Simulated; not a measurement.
SiC: geometry relaxation

System: SiC (Cc, 4 atoms in the cell).
Method: DFT r2SCAN, scalar-relativistic, plane waves, PAW, no spin polarisation.

The structure derives from a Materials Project entry. It belongs to a series of runs on one base structure; here: shear of c along a, cell held, atoms relaxed: +6.0 %. Figures and captions count atoms from 1; the log counts them from 0 in places.

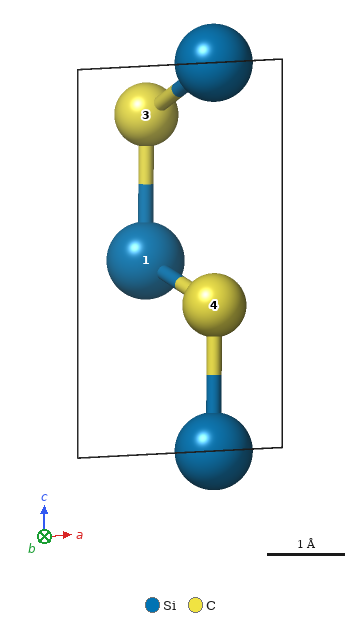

Fig. 1: The starting structure (ball-and-stick view of the cell of the calculation, along the b axis; atoms are numbered from 1 in the order of the input). An atom can appear more than once, as a periodic image. Near neighbours in the periodic cell (some may lie outside the picture): Si has 4 C at 1.86 to 1.91 Å; C has 4 Si at 1.86 to 1.91 Å.

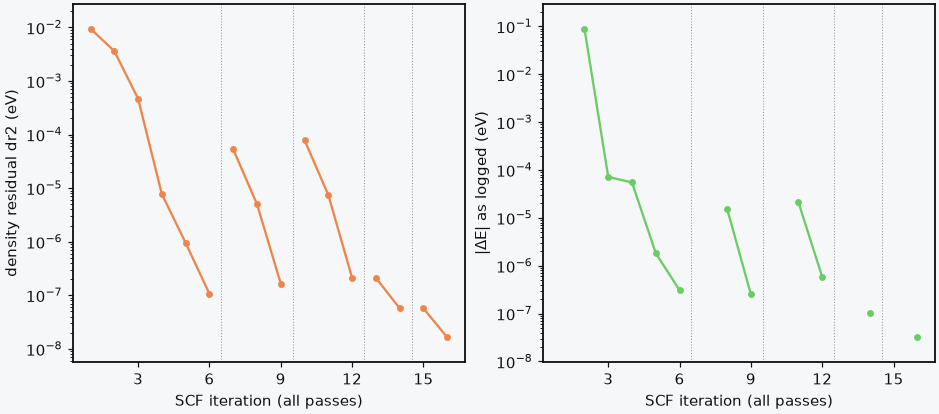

Fig. 2: Convergence of the self-consistent field: density residual dr2 and size of the energy change against the SCF iteration. Dotted lines part the SCF passes that the log prints in full.

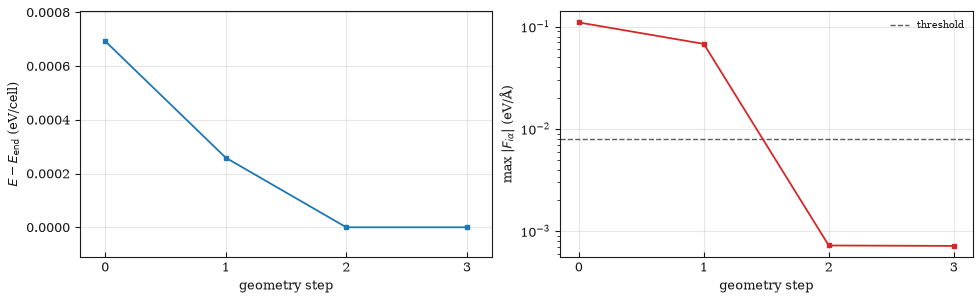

Fig. 3: Progress of the relaxation, step by step (the first geometry is step 0 here and step 1 in the log). No atom moves by more than 0.005 Å. The cell stays as it was. Distances before and after: Si1–C4 1.862 → 1.868 Å. The space group stays Cc (No. 9). The energy falls by 0.7 meV per cell of the calculation in 3 geometry steps. The largest force component goes from 0.11 to 0.00072 eV/Å. (Atoms are counted from 1 in the order of the input.)

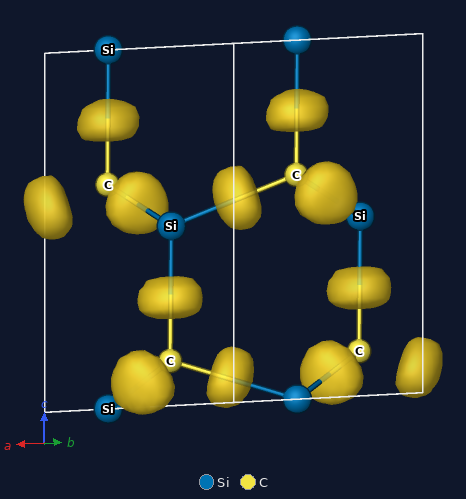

Fig. 4: Isosurface of the ELF at 0.85 (yellow), seen along [110]. Only the valence region is drawn (cores and ρ < 0.01 e/Å³ removed). Sticks mark near contacts. The outline is the cell set on symmetry axes. The ELF exceeds this value in 16 regions between bonded C–Si atoms (shared pairs), counted in one cell of 8 atoms.  Values along the shortest contacts: Si–C (1.87 Å): the ELF peaks at about 0.95 between the atoms (a covalent bond). Core electrons are frozen (PAW), so the fields are smoothed inside the atomic spheres.

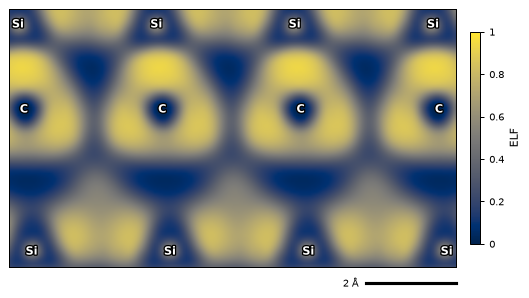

Fig. 5: ELF on the (010) plane of the conventional cell. Atoms in the plane: Si and C.

The input that produced these results follows, with the program's output.

**Input file**
```yaml
crystal:
  lattice:
    - [3.0752975748, 0.0, 0.0]
    - [-1.5376487874, 2.663285824, 0.0]
    - [0.3029004604, 0.0, 5.0483410067]
  atoms:
    - { symbol: Si, position: [0.331480202, 0.6665357285, 0.4996882198] }
    - { symbol: Si, position: [0.6649444735, 0.3334642715, 0.9996882198] }
    - { symbol: C, position: [0.3354268639, 0.6672784034, 0.8753117802] }
    - { symbol: C, position: [0.6681484605, 0.3327215966, 0.3753117802] }
basis:
  ecutwfc: 500
kpoints:
  mp_grid: { grid: [12, 12, 6] }
hamiltonian:
  xc: r2scan
scf:
  occupations: { method: gaussian, width: 0.02 }
output:
  forces: true
  stress: true
  eigenvalues: true
  write_density: true
  write_potential: true
  elf: true
  volumetric_format: npy
relax:
  adjacent_minimum: "off"
  f_tol: 0.008
  max_steps: 40
```

Launched with:
```bash
dft run input.yaml --threads 1 --pin off --max-ram 2560MiB --backend cpu --events-out ev --progress --plain --runs-dir out
```

**The program's output**
```
Warning: output.stress: scf.convergence.dr2_threshold = 6.4e-8 eV (the default of a walk held to its f_tol) is looser than the 4e-10 eV advised for a printed stress (1e-10 eV for each atom of the cell: 4). What an SCF threshold leaves in a stress goes as its square root, and in the free energy as the threshold itself, and one threshold admits the most on a small cell: of the crystals measured, under no hybrid functional and no lock of the moments, on runs that ended without the residual-converged pass, on stresses that held no estimate of that error, the worst erred by over 100 MPa in a component at 1e-7 eV an atom and by under 5 at 1e-10. Every solve of this run answers to scf.convergence.dr2_threshold, and the tensor of one is reported: a single SCF on the reported geometry and on this run's grids (its basis.xc_grid and basis.ecutrho_ratio typed), with scf.convergence.dr2_threshold at 4e-10 eV or tighter, prints it and tightens no other solve. Else set scf.convergence.dr2_threshold to 4e-10 eV or tighter. The threshold is an SCF's pass mark: one that does not reach it within its budget of iterations ends unconverged, or closes short of it on a stop that the run arms, and scf.convergence.dr2_threshold's page says what that costs each kind of run
Engine: dft, x86_64-unknown-linux-gnu
Pseudopotentials: kind: paw
Pseudopotential: Si, paw, valence charge 4, recommended cutoff 500 eV (meta_gga), Si.paw
Pseudopotential: C, paw, valence charge 4, recommended cutoff 500 eV (meta_gga), C.paw
Functional definition: r2SCAN
  parameter k0 = 0.174
  parameter k1 = 0.065
  parameter a1 = 4.9479
  exchange = r2scan_x(k0 = k0, k1 = k1, a1 = a1)
  correlation = r2scan_c
Crystal: 4 atoms, lattice volume = 41.348 Å³
Basis set: ecut = 500 eV, 1059 PW (Γ), exchange–correlation on 96×96×160 points (64 copies of the dense FFT grid, shifted against one another)
Bands: 12, of which v1, the nominal top of the filled ones, is band 8 counted from 1 (7 counted from 0)
Symmetry: 2 space group operations
Space group: Cc (ITA 9), of the structure as read, at distance tolerance 3.5e-5 Å
k-points: 242 of 864 (time reversal used)
Non-local potential: Si, projectors of the file, l = 0: 2, l = 1: 2, l = 2: 2
Non-local potential: C, projectors of the file, l = 0: 2, l = 1: 2, l = 2: 1
PAW form: soft (Blöchl's): semilocal exchange-correlation on the pseudo side does not see the compensation charge
PAW frozen core: Si, regenerated for the run's functional (the file was generated under x = pbe(κ = 0.804, μ = 0.2195149727645171), c = pbe(β = 0.06672455060314922))
PAW frozen core: C, regenerated for the run's functional (the file was generated under x = pbe(κ = 0.804, μ = 0.2195149727645171), c = pbe(β = 0.06672455060314922))
PAW one-centre angular grid: Si, 302 points (default); XC on 160 Gauss nodes
PAW one-centre angular grid: C, 302 points (default); XC on 239 of its mesh's 2573 points in the sphere
Initial density: superposition of atomic densities (neutral atoms: chi_scale 0, normalization atom), corrected by the library's trained network
Initial wavefunctions: pseudopotential atomic-orbital guess
Functional: x = r2scan, c = r2scan; τ floored in thin density (d = 2e-4 eV/Å³)
SCF iter   1: F=—  HF=-1782.485188 eV  |F-HF|=—  |Δ(HF+E_count)|=         —  Δρ=5.92e-3  dr2=9.48e-3  dr2_τ=3.89e-1  ethr=1.77e-3  ⟨swp⟩=6.0  Hψ=20518  notcnv=0
preconditioner: auto → none  [insulator: Δε(μ)=2.466 eV  Ē_g=12.727 eV  σ=0.020 eV  W_gap=1.00  n_scr=2 (ndim 8)  ℏωp=23.1 eV  f_vac=0.000  D(μ)=0.00/eV (n_scr^D=0)  ε∞_Penn≈4.3]
SCF iter   2: F=—  HF=-1782.575009 eV  |F-HF|=—  |Δ(HF+E_count)|=   8.98e-2  Δρ=4.04e-3  dr2=3.62e-3  dr2_τ=6.71e-5  ethr=5.92e-5  ⟨swp⟩=3.0  Hψ=8578  notcnv=0
SCF iter   3: F=—  HF=-1782.574937 eV  |F-HF|=—  |Δ(HF+E_count)|=   7.20e-5  Δρ=1.15e-3  dr2=4.70e-4  dr2_τ=9.94e-6  ethr=2.26e-5  ⟨swp⟩=2.1  Hψ=5538  notcnv=0
SCF iter   4: F=—  HF=-1782.574991 eV  |F-HF|=—  |Δ(HF+E_count)|=   5.49e-5  Δρ=1.62e-4  dr2=7.76e-6  dr2_τ=2.08e-6  ethr=2.94e-6  ⟨swp⟩=2.0  Hψ=4733  notcnv=0
iter 5 did not close the SCF: its close was put off for the readings that it lacked (scf_convergence_deferred on its scf_iter line)
SCF iter   5: F=-1782.574990 eV  HF=-1782.574990 eV  |F-HF|=1.76e-7  |Δ(HF+E_count)|=   1.83e-6  Δρ=5.91e-5  dr2=9.51e-7  dr2_τ=4.13e-8  ethr=4.85e-8  ⟨swp⟩=2.0  Hψ=4780  notcnv=0
SCF iter   6: F=-1782.574990 eV  HF=-1782.574990 eV  |F-HF|=9.14e-9  |Δ(HF+E_count)|=   3.07e-7  Δρ=1.95e-5  dr2=1.07e-7  dr2_τ=1.19e-9  ethr=5.94e-9  ⟨swp⟩=6.5  Hψ=18490  notcnv=0
SCF 1 converged in 6 iterations: F = -1782.574990 eV  dr2 = 1.07e-7
  greatest PAW one-centre occupation: 0.659 electrons in one spin orbital (limit 2), on the C atom at site 3 (counted from 0), in its partial waves of l = 0
relax step   1: F+E_penalty+E_count = -1782.57498996 eV  Δ(F+E_penalty+E_count) = +0.000e0 eV  max|allowed force component| = 1.099e-1 eV/Å  Δτ_max = 0.0000 Å  (6 SCF iters, dr2 threshold 1.60e-6 eV, accepted)
Initial density: handed on by an earlier stage of this run
Initial wavefunctions: those handed on with the density
iter 1 solved again at ethr=3.16e-7 eV; its pass at ethr=3.10e-3 eV (dr2=5.06e-5 eV) is discarded
SCF iter   1: F=—  HF=-1782.575440 eV  |F-HF|=—  |Δ(HF+E_count)|=         —  Δρ=3.66e-4  dr2=5.33e-5  dr2_τ=5.94e-5  ethr=3.16e-7  ⟨swp⟩=1.3  Hψ=12078  notcnv=0
preconditioner: auto → none  [insulator: Δε(μ)=2.489 eV  Ē_g=12.719 eV  σ=0.020 eV  W_gap=1.00  n_scr=2 (ndim 8)  ℏωp=23.1 eV  f_vac=0.000  D(μ)=0.00/eV (n_scr^D=0)  ε∞_Penn≈4.3]
SCF iter   2: F=—  HF=-1782.575425 eV  |F-HF|=—  |Δ(HF+E_count)|=   1.55e-5  Δρ=1.33e-4  dr2=5.06e-6  dr2_τ=1.16e-7  ethr=3.16e-7  ⟨swp⟩=2.2  Hψ=4755  notcnv=0
SCF iter   3: F=-1782.575424 eV  HF=-1782.575424 eV  |F-HF|=8.32e-8  |Δ(HF+E_count)|=   2.52e-7  Δρ=3.13e-5  dr2=1.66e-7  dr2_τ=5.29e-9  ethr=4.72e-9  ⟨swp⟩=11.0  Hψ=23864  notcnv=0
SCF 2 converged in 3 iterations: F = -1782.575424 eV  dr2 = 1.66e-7
  Residual-converged pass: ⟨swp⟩=1.0  Hψ=3878  notcnv=0  max |occ|·‖R‖ = 7.1e-9 eV (tolerance 1.0e-8 eV)  dr2=1.66e-7  dr2_τ=5.29e-9  dr2_onsite=6.56e-9  max |Δocc| = 0.0e0
relax step   2: F+E_penalty+E_count = -1782.57542445 eV  Δ(F+E_penalty+E_count) = -4.345e-4 eV  max|allowed force component| = 6.780e-2 eV/Å  Δτ_max = 0.0017 Å  (3 SCF iters, dr2 threshold 7.55e-7 eV, accepted)
SCF iter   1: F=—  HF=-1782.575705 eV  |F-HF|=—  |Δ(HF+E_count)|=         —  Δρ=4.57e-4  dr2=7.89e-5  dr2_τ=7.35e-5  ethr=4.43e-6  ⟨swp⟩=2.1  Hψ=9481  notcnv=0
preconditioner: auto → none  [insulator: Δε(μ)=2.476 eV  Ē_g=12.718 eV  σ=0.020 eV  W_gap=1.00  n_scr=2 (ndim 8)  ℏωp=23.1 eV  f_vac=0.000  D(μ)=0.00/eV (n_scr^D=0)  ε∞_Penn≈4.3]
SCF iter   2: F=—  HF=-1782.575684 eV  |F-HF|=—  |Δ(HF+E_count)|=   2.12e-5  Δρ=1.61e-4  dr2=7.49e-6  dr2_τ=1.32e-7  ethr=4.93e-7  ⟨swp⟩=2.0  Hψ=6296  notcnv=0
SCF iter   3: F=-1782.575683 eV  HF=-1782.575683 eV  |F-HF|=1.25e-7  |Δ(HF+E_count)|=   5.81e-7  Δρ=3.46e-5  dr2=2.12e-7  dr2_τ=7.29e-9  ethr=1.80e-9  ⟨swp⟩=7.5  Hψ=20534  notcnv=0
SCF 3 converged in 3 iterations: F = -1782.575683 eV  dr2 = 2.12e-7
relax step   3: F+E_penalty+E_count = -1782.57568311 eV  Δ(F+E_penalty+E_count) = -2.587e-4 eV  max|allowed force component| = 7.239e-4 eV/Å  Δτ_max = 0.0018 Å  (3 SCF iters, dr2 threshold 2.87e-7 eV, accepted)
iter 1 solved again at ethr=1.33e-9 eV; its pass at ethr=3.10e-3 eV (dr2=2.12e-7 eV) is discarded
SCF iter   1: F=—  HF=-1782.575683 eV  |F-HF|=—  |Δ(HF+E_count)|=         —  Δρ=3.46e-5  dr2=2.12e-7  dr2_τ=7.29e-9  ethr=1.33e-9  ⟨swp⟩=1.0  Hψ=11616  notcnv=0
preconditioner: auto → none  [insulator: Δε(μ)=2.477 eV  Ē_g=12.718 eV  σ=0.020 eV  W_gap=1.00  n_scr=2 (ndim 8)  ℏωp=23.1 eV  f_vac=0.000  D(μ)=0.00/eV (n_scr^D=0)  ε∞_Penn≈4.3]
SCF iter   2: F=-1782.575683 eV  HF=-1782.575683 eV  |F-HF|=4.09e-8  |Δ(HF+E_count)|=   1.01e-7  Δρ=1.82e-5  dr2=5.73e-8  dr2_τ=1.41e-9  ethr=4.00e-10  ⟨swp⟩=7.0  Hψ=17428  notcnv=0
SCF 4 converged in 2 iterations: F = -1782.575683 eV  dr2 = 5.73e-8
relax step   4: F+E_penalty+E_count = -1782.57568313 eV  Δ(F+E_penalty+E_count) = -1.606e-8 eV  max|allowed force component| = 7.165e-4 eV/Å  Δτ_max = 0.0000 Å  (2 SCF iters, accepted)
iter 1 solved again at ethr=3.58e-10 eV; its pass at ethr=3.10e-3 eV (dr2=5.73e-8 eV) is discarded
SCF iter   1: F=—  HF=-1782.575683 eV  |F-HF|=—  |Δ(HF+E_count)|=         —  Δρ=1.82e-5  dr2=5.73e-8  dr2_τ=1.41e-9  ethr=3.58e-10  ⟨swp⟩=1.0  Hψ=18633  notcnv=0
SCF iter   2: F=-1782.575683 eV  HF=-1782.575683 eV  |F-HF|=1.25e-8  |Δ(HF+E_count)|=   3.19e-8  Δρ=9.68e-6  dr2=1.64e-8  dr2_τ=3.40e-10  ethr=3.58e-10  ⟨swp⟩=7.2  Hψ=15146  notcnv=0
SCF 5 converged in 2 iterations: F = -1782.575683 eV  dr2 = 1.64e-8
SCF converged after 2 iterations
Free energy (F): -1782.575683 eV
Harris-Foulkes:  -1782.575683 eV  (|F-HF|=1.25e-8)
Internal energy: -1782.575683 eV  (E = F + TS)
E sigma→0 (E₀):  -1782.575683 eV
Fermi energy:    10.963275 eV
--- Per-component energies (eV) ---
  E_band       = 51.299504
  E_kinetic    = 272.133441
  E_local      = -208.483453  (includes V_loc(G=0)·N_el)
  E_nonlocal   = 100.659316
  E_hartree    = 65.711086
  E_xc         = -202.736623
  E_vxc        = -237.316953  (∫ρ·V_xc dr)
  E_paw        = -1240.554464  (= ΣΔE_a)
  E_vpaw       = -18.257012  (= ΣTr[D̂ρ^β])
  E_aug_tail   = 0.000017  (compensation charges beyond the density's cutoff)
  E_vtau       = 11.141939  (kinetic-family band-sum trace: ∫τ·v_τ [+ j·A + Jᵃ·Aᵃ] dr)
  E_ewald      = -569.102591
  E_core_change = -0.202413  (= ΣΔE_core)
  E_smearing   = -0.000000  (= −TS)
  E_closure    = -0.000000  (closes the sum)
  Σ components = -1782.575683   (vs F -1782.575683, Δ=0.00e0)
--- Forces (eV/Å), atoms counted from 1 ---
  atom   1  Si    -0.00056238    -0.00071728     0.00010900
  atom   2  Si    -0.00056238     0.00071728     0.00010900
  atom   3  C      0.00062028     0.00005787    -0.00012646
  atom   4  C      0.00062028    -0.00005787    -0.00012646
  max |Σ_I F_I| component: 1.16e-4 eV/Å
--- Stress (GPa, compression-positive) ---
       -0.814795       0.000000      -9.780092
        0.000000       0.322647       0.000000
       -9.780085       0.000000       0.237732
  P = ⅓ Tr σ = -0.0848 GPa (-0.848 kbar)
--- Band table (eV; the first three rows and the last of 242) ---
  k-point 0: bands = ["-6.8269", "-3.1979", "0.5363", "8.1404", "8.1797", "9.2337", "9.5293", "9.7250", "14.9193", "16.0989", "16.7008", "16.8290"]
  k-point 1: bands = ["-6.6862", "-3.7295", "1.2985", "8.2153", "8.2532", "8.6087", "9.4250", "9.4788", "15.0476", "16.4603", "16.7426", "17.0422"]
  k-point 2: bands = ["-6.2685", "-4.6976", "2.9432", "6.9145", "8.4298", "8.4569", "9.1583", "9.1743", "15.4214", "16.5401", "16.9337", "17.1294"]
  k-point 241: bands = ["-3.6896", "-1.5558", "2.0235", "3.1176", "4.1939", "4.3553", "6.0704", "7.6515", "13.6849", "16.8441", "17.2756", "18.0238"]
--- Relaxed structure (4 steps of the walk, 4 accepted, 0 SCFs on fresh bases) ---
  F+E_penalty+E_count = -1782.57568313 eV   max|allowed force component| = 7.165e-4 eV/Å
  atoms:
    - { symbol: Si, position: [0.3305050809566425, 0.666370972577673, 0.49979884893343535] }
    - { symbol: Si, position: [0.6641341083789694, 0.3336290274223271, 0.9997988489334356] }
    - { symbol: C, position: [0.33670464013755885, 0.6680484697107296, 0.8752011510665647] }
    - { symbol: C, position: [0.6686561704268291, 0.33195153028927044, 0.37520115106656476] }
```

**Trajectory as extended XYZ (Å, eV, eV/Å), 4 frames, from step=1 to step=4**
```
4
Lattice="3.0753 0.0000 0.0000 -1.5376 2.6633 0.0000 0.3029 0.0000 5.0483" Properties=species:S:1:pos:R:3:forces:R:3 step=1 energy=-1782.57499
Si    0.1459    1.7752    2.5226   -0.1099   0.0268   0.0226
Si    1.8350    0.8881    5.0468   -0.1099  -0.0268   0.0226
C     0.2706    1.7772    4.4189    0.1099   0.0400  -0.0226
C     1.6568    0.8861    1.8947    0.1099  -0.0400  -0.0226
4
Lattice="3.0753 0.0000 0.0000 -1.5376 2.6633 0.0000 0.3029 0.0000 5.0483" Properties=species:S:1:pos:R:3:forces:R:3 step=2 energy=-1782.57542
Si    0.1448    1.7744    2.5228   -0.0678   0.0202   0.0131
Si    1.8339    0.8889    5.0470   -0.0678  -0.0202   0.0131
C     0.2717    1.7785    4.4186    0.0678   0.0218  -0.0131
C     1.6579    0.8848    1.8945    0.0678  -0.0218  -0.0131
4
Lattice="3.0753 0.0000 0.0000 -1.5376 2.6633 0.0000 0.3029 0.0000 5.0483" Properties=species:S:1:pos:R:3:forces:R:3 step=3 energy=-1782.57568
Si    0.1431    1.7747    2.5232   -0.0005  -0.0007   0.0001
Si    1.8322    0.8885    5.0473   -0.0005   0.0007   0.0001
C     0.2733    1.7792    4.4183    0.0006   0.0000  -0.0001
C     1.6595    0.8841    1.8941    0.0006   0.0000  -0.0001
4
Lattice="3.0753 0.0000 0.0000 -1.5376 2.6633 0.0000 0.3029 0.0000 5.0483" Properties=species:S:1:pos:R:3:forces:R:3 step=4 energy=-1782.57568
Si    0.1431    1.7747    2.5232   -0.0005  -0.0007   0.0001
Si    1.8322    0.8885    5.0473   -0.0005   0.0007   0.0001
C     0.2733    1.7792    4.4183    0.0006   0.0000  -0.0001
C     1.6595    0.8841    1.8941    0.0006   0.0000  -0.0001
```

**Results in brief**

```tsv
quantity	value
outcome	converged
space group (tolerance 0.01 Å)	Cc (9)
electrons treated	16
free energy	−1782.5757 eV
Fermi energy	10.963 eV
gap on the k-point mesh	2.48 eV
pressure	−0.08 GPa
final volume	41.35 Å³
largest force (length of the vector) at the end	0.001 eV/Å
final cell	a = 3.075 Å, b = 3.075 Å, c = 5.057 Å, α = 91.72°, β = 86.57°, γ = 120.00°
hardware	1 thread of Intel Xeon @ 2.50GHz (Skylake/Cascade Lake), 189 GiB of memory available, shared host
wall time	3.5 min
peak memory	0.67 GiB
```

**Notes**

Warnings of the run: the SCF threshold is looser than advised for the printed stress.
